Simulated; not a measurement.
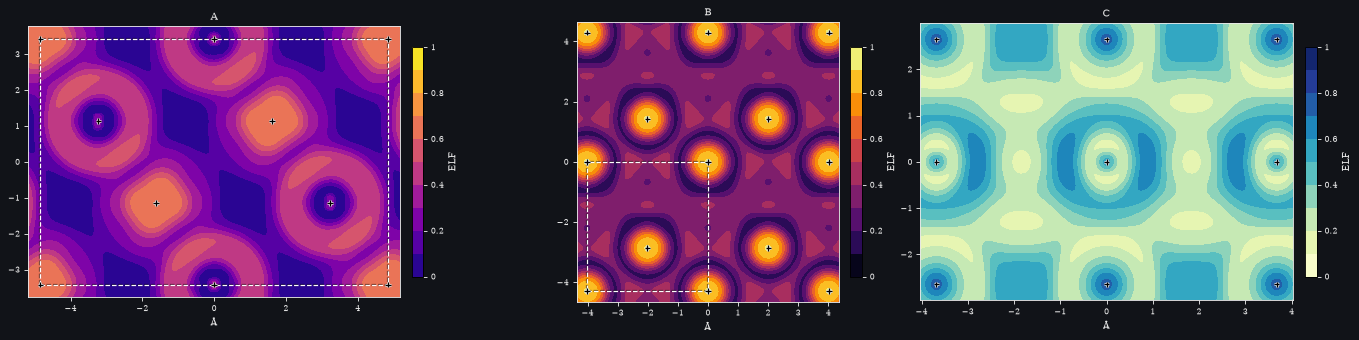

The ELF of 3 systems, each on a plane through atoms (crosses mark nuclei in the plane).

Level of theory: DFT PBE, scalar-relativistic, plane waves, PAW.

System 1: SiNi2, the (010) plane of the conventional cell. Space group P6₃/mmc; changed on purpose from its base cell (biaxial strain in the a-b plane, c and atoms relaxed: -6.0 %); computed pressure about 22 GPa in this cell; computed without spin polarisation.

System 2: Mn, the (100) plane of the calculation cell. Space group P6₃/mmc; a cell that goes back to a database of computed crystals (as listed there, or changed since), not necessarily the ambient phase; the program warned that a starting moment wasn't kept; spin-polarised, but the moments vanished.

```
CELL_PARAMETERS angstrom
1.24064 2.14886 0.00000
0.00000 0.00000 4.01594
3.72193 -2.14886 0.00000
ATOMIC_POSITIONS crystal
Mn 0.50000 0.25000 0.83333
Mn 0.00000 0.25000 0.33333
Mn 0.50000 0.75000 0.16667
Mn 0.00000 0.75000 0.66667
```

System 3: TePt, the (110) plane of the calculation cell. Space group Fm-3m; a generated structure, not necessarily the stable one.

```yaml
crystal:
  lattice:
    - [3.95103, 0.00000, 0.00000]
    - [-1.97551, 3.42169, 0.00000]
    - [0.00000, 0.00000, 9.67787]
  atoms:
    - { symbol: Pt, position: [0.00000, 0.00000, 0.00000] }
    - { symbol: Te, position: [0.66667, 0.33333, 0.16667] }
    - { symbol: Pt, position: [0.33333, 0.66667, 0.33333] }
    - { symbol: Te, position: [0.00000, 0.00000, 0.50000] }
    - { symbol: Pt, position: [0.66667, 0.33333, 0.66667] }
    - { symbol: Te, position: [0.33333, 0.66667, 0.83333] }
```

Match each panel to its system.

Answer. Panel A is system 3, TePt: the plane holds Pt and Te. Te–Pt (2.79 Å): the ELF is about 0.45 at the midpoint and 0.25 at its lowest between the atoms; no shared electron pair shows on this line. Panel B is system 2, Mn: the plane holds Mn. Mn–Mn (2.47 Å): the ELF is about 0.30 at the midpoint. Panel C is system 1, SiNi2: the plane holds Si and Ni.

Timing: 3 timed runs behind this (PBE cell relaxation; inputs of 4 to 6 atoms) needed 2.7 to 3.3 min of wall time each, on one thread of Intel Xeon Platinum 8259CL (Skylake/Cascade Lake) or Intel Xeon Platinum 8488C (Sapphire Rapids). Launch command: `dft run input.yaml --threads 1 --pin off --max-ram 2560MiB --backend cpu --events-out ev --progress --plain --runs-dir out`. The hosts were shared, so the times are rough. The program was a development build.
